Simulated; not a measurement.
## Geometry relaxation of TiO2 (part 2 of 2)

The same run, continued: TiO2 (6 atoms in the cell); DFT PBE, scalar-relativistic, plane waves, PAW, no spin polarisation; cutoff 420 eV, 8×8×6 k-mesh, Gaussian smearing of 0.02 eV. The structure derives from a Materials Project entry. It belongs to a series of runs on one base structure; here: volume × 1.03, shape and atoms relaxed.

Geometry of the input (Å; fractional positions):
```
2.7128  -2.7129  -0.0198
2.7128  2.7129  -0.0198
-2.6752  0.0000  4.9172
Ti 0.1251  0.8749  0.2500
Ti 0.8749  0.1251  0.7500
O  0.3314  0.0816  0.6629
O  0.6686  0.9184  0.3371
O  0.9184  0.6686  0.8371
O  0.0816  0.3314  0.1629
```

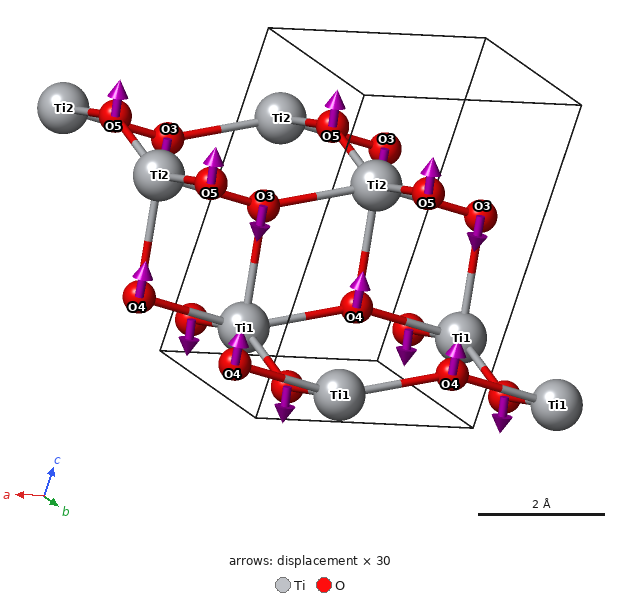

The starting structure with the displacements (without the part carried along by the change of the cell) as pink arrows, magnified 30 times (ball-and-stick view of the cell of the calculation, repeated 2 × 2 × 1, seen at an oblique angle). The energy falls by 5.6 meV per cell of the calculation in 4 geometry steps. Largest force component: 0.15 eV/Å at the start, 0.00048 eV/Å at the end. The pressure goes from −5.70 to −4.91 GPa. The largest moves relative to the cell, 0.020 Å, are those of O3, O4, O5 and O6. Ti stays in place. The drawn cell changes at constant volume: a = b 3.837 → 3.820 Å (−0.4 %), c 5.598 → 5.630 Å (+0.6 %), α 110.0° → 109.8°, β 110.0° → 109.8°. The space group stays I4_1/amd (No. 141). The energy change given includes the shifts at the re-selections in mid-walk, which come without any move. A last SCF at the same geometry on a re-selected plane-wave basis shifts the energy by next to nothing (0.0 meV per cell of the calculation). (Atoms are counted from 1 in the order of the input.)

```
basis re-selected at this cell: Δ(F+E_penalty+E_count) = -2.403e-6 eV, ΔP = -0.000 GPa vs the last step (what re-selecting the basis moved, of the pressure what is left beyond the Pulay correction that the steps carried, after the strain that the cell walked since its last selection, with what the two solves' SCF thresholds leave and, on support functions, any second-order correction that the steps lacked; it is no measure of the basis error at this ecutwfc). This SCF's stress stands 1.08e-2 GPa from its target on what of the cell is left free (relax.cell.stress_tol is 1.00e-1 GPa) and its largest allowed force component is 4.82e-4 eV/Å (relax.f_tol is 1.00e-2 eV/Å): within both
SCF converged after 5 iterations
Free energy (F): -7277.467312 eV
Harris-Foulkes:  -7277.467312 eV  (|F-HF|=8.65e-10)
Internal energy: -7277.467312 eV  (E = F + TS)
E sigma→0 (E₀):  -7277.467312 eV
Fermi energy:    7.630316 eV
--- Per-component energies (eV) ---
  E_band       = -488.452867
  E_kinetic    = 1241.133951
  E_local      = -3669.715342  (includes V_loc(G=0)·N_el)
  E_nonlocal   = 196.217710
  E_hartree    = 1420.222339
  E_xc         = -491.192927
  E_vxc        = -621.874480  (∫ρ·V_xc dr)
  E_paw        = -2721.149184  (= ΣΔE_a)
  E_vpaw       = -474.669120  (= ΣTr[D̂ρ^β])
  E_aug_tail   = 0.010174  (compensation charges beyond the density's cutoff)
  E_ewald      = -3252.994033
  E_smearing   = -0.000000  (= −TS)
  E_closure    = 0.000000  (closes the sum)
  Σ components = -7277.467312   (vs F -7277.467312, Δ=0.00e0)
--- Forces (eV/Å), atoms counted from 1 ---
  atom   1  Ti     0.00000000     0.00025023     0.00000000
  atom   2  Ti     0.00000000    -0.00025023    -0.00000000
  atom   3  O      0.00002825    -0.00003676    -0.00048192
  atom   4  O     -0.00002825     0.00003676     0.00048192
  atom   5  O     -0.00002825    -0.00003676     0.00048192
  atom   6  O      0.00002825     0.00003676    -0.00048192
  max |Σ_I F_I| component: 0.00e0 eV/Å
--- Stress (GPa, compression-positive) ---
       -4.917776       0.000000       0.000732
        0.000000      -4.917010       0.000000
        0.000732       0.000000      -4.901241
  P = ⅓ Tr σ = -4.9120 GPa (-49.120 kbar)
--- Band table (eV; the first three rows and the last of 114) ---
  k-point 0: bands = ["-49.8884", "-49.8449", "-26.2921", "-26.0951", "-26.0951", "-26.0420", "-26.0420", "-25.9767", "-10.8563", "-9.8289", "-9.8248", "-9.3972", "2.7679", "2.8344", "2.8344", "3.2910", "4.6661", "4.6795", "4.6796", "5.7778", "5.7778", "5.7991", "6.2240", "6.2241", "8.7075", "9.3118", "10.5399", "10.5399", "10.5507", "10.5507"]
  k-point 1: bands = ["-49.8855", "-49.8479", "-26.2715", "-26.1003", "-26.1003", "-26.0366", "-26.0366", "-25.9985", "-10.7880", "-9.9143", "-9.7838", "-9.4311", "2.8398", "2.8505", "2.8505", "3.1822", "4.6827", "4.6827", "4.8607", "5.6503", "5.6503", "5.6559", "6.3303", "6.3303", "8.7458", "9.2690", "10.3770", "10.3770", "10.7140", "10.7140"]
  k-point 2: bands = ["-49.8776", "-49.8558", "-26.2150", "-26.1089", "-26.1089", "-26.0573", "-26.0280", "-26.0280", "-10.6017", "-10.0978", "-9.7197", "-9.5184", "2.8838", "2.8838", "2.9724", "3.0578", "4.6899", "4.6899", "5.1471", "5.4081", "5.4704", "5.4704", "6.4640", "6.4640", "8.8519", "9.1538", "10.2636", "10.2636", "10.8297", "10.8297"]
  k-point 113: bands = ["-49.8632", "-49.8632", "-26.2537", "-26.2537", "-26.1374", "-26.1374", "-26.0090", "-26.0090", "-9.5964", "-9.5964", "-9.3150", "-9.3150", "2.4152", "2.4152", "2.6253", "2.6253", "3.0853", "3.0853", "4.1221", "4.1221", "4.7190", "4.7190", "6.5118", "6.5118", "9.6858", "9.6858", "10.1469", "10.1469", "11.2361", "11.2361"]
--- Relaxed structure (5 steps of the walk, 5 accepted, 2 SCFs on fresh bases) ---
  F+E_penalty+E_count = -7277.46731231 eV   max|allowed force component| = 4.819e-4 eV/Å   (the final SCF, on the basis selected at the relaxed cell)
  cell:  # Å, volume = 72.0898 Å³
    - [2.701391725610522, -2.7014466282715737, -0.020207535769490637]
    - [2.701391725610522, 2.7014466282715737, -0.020207535769490647]
    - [-2.6643969502367795, -9.297175370991446e-18, 4.959167134625437]
  atoms:
    - { symbol: Ti, position: [0.12503837064545112, 0.8749616293545488, 0.25] }
    - { symbol: Ti, position: [0.8749616293545488, 0.12503837064545112, 0.75] }
    - { symbol: O, position: [0.32942059907660354, 0.07942802222456408, 0.658844114204198] }
    - { symbol: O, position: [0.6705794009233964, 0.9205719777754359, 0.341155885795802] }
    - { symbol: O, position: [0.9205719777754359, 0.6705794009233965, 0.8411558857958022] }
    - { symbol: O, position: [0.07942802222456405, 0.32942059907660354, 0.15884411420419794] }
```

## Trajectory as extended XYZ (Å, eV, eV/Å), 7 frames, from step=1 to step=7
```
6
Lattice="2.7128 -2.7129 -0.0198 2.7128 2.7129 -0.0198 -2.6752 0.0000 4.9172" Properties=species:S:1:pos:R:3:forces:R:3 step=1 energy=-7277.46172 pressure_GPa=-5.70
Ti    2.0440    2.0341    1.2095    0.0000   0.0003   0.0000
Ti    0.7064   -2.0341    3.6681    0.0000  -0.0003   0.0000
O    -0.6530   -0.6776    3.2517   -0.0013  -0.0006  -0.1498
O     3.4034    0.6776    1.6260    0.0013   0.0006   0.1498
O     2.0659   -0.6776    4.0846    0.0013  -0.0006   0.1498
O     0.6846    0.6776    0.7931   -0.0013   0.0006  -0.1498
6
Lattice="2.7080 -2.7081 -0.0200 2.7080 2.7081 -0.0200 -2.6707 0.0000 4.9348" Properties=species:S:1:pos:R:3:forces:R:3 step=2 energy=-7277.46599 pressure_GPa=-5.27
Ti    2.0403    2.0306    1.2137    0.0000   0.0004   0.0000
Ti    0.7050   -2.0306    3.6811    0.0000  -0.0004   0.0000
O    -0.6521   -0.6765    3.2527   -0.0002  -0.0010  -0.0604
O     3.3974    0.6765    1.6421    0.0002   0.0010   0.0604
O     2.0621   -0.6765    4.1096    0.0002  -0.0010   0.0604
O     0.6832    0.6765    0.7853   -0.0002   0.0010  -0.0604
6
Lattice="2.7033 -2.7033 -0.0198 2.7033 2.7033 -0.0198 -2.6656 0.0000 4.9519" Properties=species:S:1:pos:R:3:forces:R:3 step=3 energy=-7277.46709 pressure_GPa=-4.93
Ti    2.0369    2.0274    1.2181    0.0000  -0.0002   0.0000
Ti    0.7040   -2.0274    3.6941    0.0000   0.0002   0.0000
O    -0.6508   -0.6757    3.2551   -0.0028   0.0025   0.0096
O     3.3917    0.6757    1.6571    0.0028  -0.0025  -0.0096
O     2.0589   -0.6757    4.1330    0.0028   0.0025  -0.0096
O     0.6820    0.6757    0.7792   -0.0028  -0.0025   0.0096
6
Lattice="2.7029 -2.7030 -0.0206 2.7029 2.7030 -0.0206 -2.6666 0.0000 4.9540" Properties=species:S:1:pos:R:3:forces:R:3 step=4 energy=-7277.46710 pressure_GPa=-4.93
Ti    2.0362    2.0267    1.2179    0.0000   0.0011   0.0000
Ti    0.7029   -2.0267    3.6949    0.0000  -0.0011   0.0000
O    -0.6519   -0.6753    3.2563    0.0064  -0.0062   0.0051
O     3.3911    0.6753    1.6566   -0.0064   0.0062  -0.0051
O     2.0578   -0.6753    4.1336   -0.0064  -0.0062  -0.0051
O     0.6814    0.6753    0.7793    0.0064   0.0062   0.0051
6
Lattice="2.7029 -2.7030 -0.0206 2.7029 2.7030 -0.0206 -2.6666 0.0000 4.9540" Properties=species:S:1:pos:R:3:forces:R:3 step=5 energy=-7277.46726 pressure_GPa=-4.93
Ti    2.0362    2.0267    1.2179    0.0000   0.0011   0.0000
Ti    0.7029   -2.0267    3.6949    0.0000  -0.0011   0.0000
O    -0.6519   -0.6753    3.2563    0.0065  -0.0062   0.0052
O     3.3911    0.6753    1.6566   -0.0065   0.0062  -0.0052
O     2.0578   -0.6753    4.1336   -0.0065  -0.0062  -0.0052
O     0.6814    0.6753    0.7793    0.0065   0.0062   0.0052
6
Lattice="2.7014 -2.7014 -0.0202 2.7014 2.7014 -0.0202 -2.6644 0.0000 4.9592" Properties=species:S:1:pos:R:3:forces:R:3 step=6 energy=-7277.46731 pressure_GPa=-4.91
Ti    2.0353    2.0259    1.2196    0.0000   0.0002   0.0000
Ti    0.7031   -2.0259    3.6992    0.0000  -0.0002   0.0000
O    -0.6510   -0.6753    3.2591    0.0000   0.0000  -0.0005
O     3.3893    0.6753    1.6597    0.0000   0.0000   0.0005
O     2.0572   -0.6753    4.1393    0.0000   0.0000   0.0005
O     0.6812    0.6753    0.7795    0.0000   0.0000  -0.0005
6
Lattice="2.7014 -2.7014 -0.0202 2.7014 2.7014 -0.0202 -2.6644 0.0000 4.9592" Properties=species:S:1:pos:R:3:forces:R:3 step=7 energy=-7277.46731 pressure_GPa=-4.91
Ti    2.0353    2.0259    1.2196    0.0000   0.0003   0.0000
Ti    0.7031   -2.0259    3.6992    0.0000  -0.0003   0.0000
O    -0.6510   -0.6753    3.2591    0.0000   0.0000  -0.0005
O     3.3893    0.6753    1.6597    0.0000   0.0000   0.0005
O     2.0572   -0.6753    4.1393    0.0000   0.0000   0.0005
O     0.6812    0.6753    0.7795    0.0000   0.0000  -0.0005
```

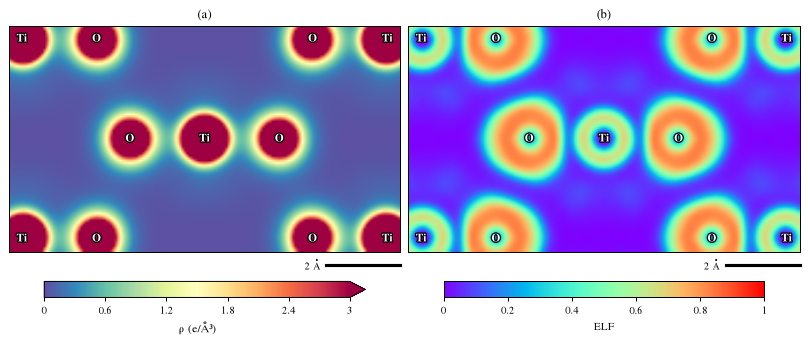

(a) valence pseudo-density; (b) electron localisation function on the (110) plane of the conventional cell. Atoms in the plane: Ti and O. Ti–O (2.02 Å): the density is about 0.62 e/Å³ at the midpoint; the ELF is about 0.20 at the midpoint. Away from the nuclei the density in this plane falls to 0.01 e/Å³ at its lowest. The strong features right at Ti lie inside the PAW spheres (semicore, d or f shells) and say nothing about bonding. The fields are those of the smooth PAW valence density.

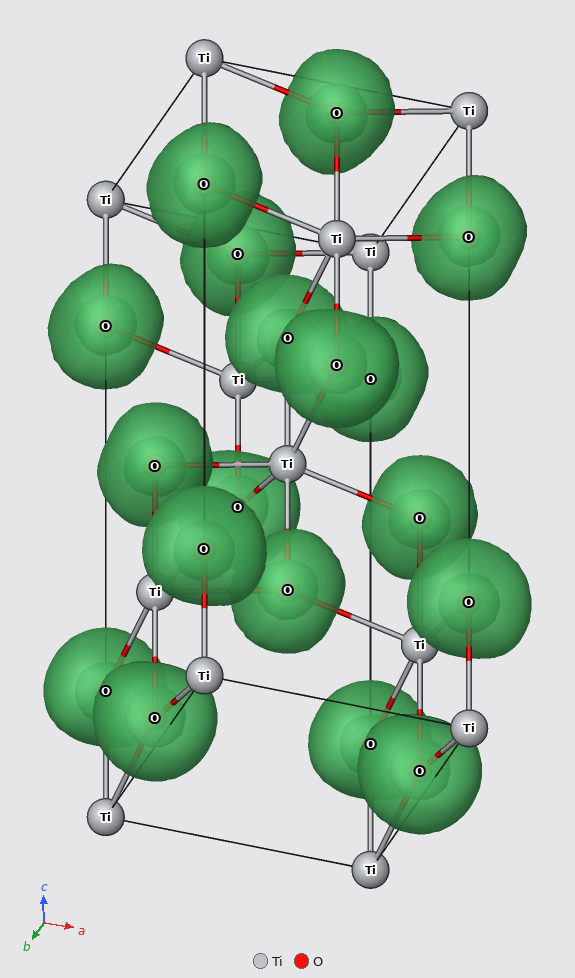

Isosurface of the electron localisation function at 0.75 (green), seen at an oblique angle. Core shells and regions of very low density are left out. Sticks mark near contacts. The outline is the cell set on symmetry axes. Along the contacts the grid gives the following. Ti–O (1.96 Å): the ELF is about 0.20 at the midpoint. Ti–O (2.02 Å): the ELF is about 0.20 at the midpoint.

## Key numbers

- outcome: converged
- space group (tolerance 0.01 Å): I4₁/amd (141)
- electrons treated: 48
- free energy: −7277.4673 eV
- Fermi energy: 7.630 eV
- gap on the k-point mesh: 2.15 eV
- pressure: −4.91 GPa
- final volume: 72.09 Å³
- largest force (length of the vector) at the end: under 0.001 eV/Å
- final cell: a = 3.820 Å, b = 3.820 Å, c = 5.630 Å, α = 109.84°, β = 109.84°, γ = 90.00°
- wall time: 1.7 min
- peak memory: 0.52 GiB

Hardware used: one thread of Intel Xeon Platinum 8175M (Skylake/Cascade Lake). The host was shared with other jobs. The program was a development build.
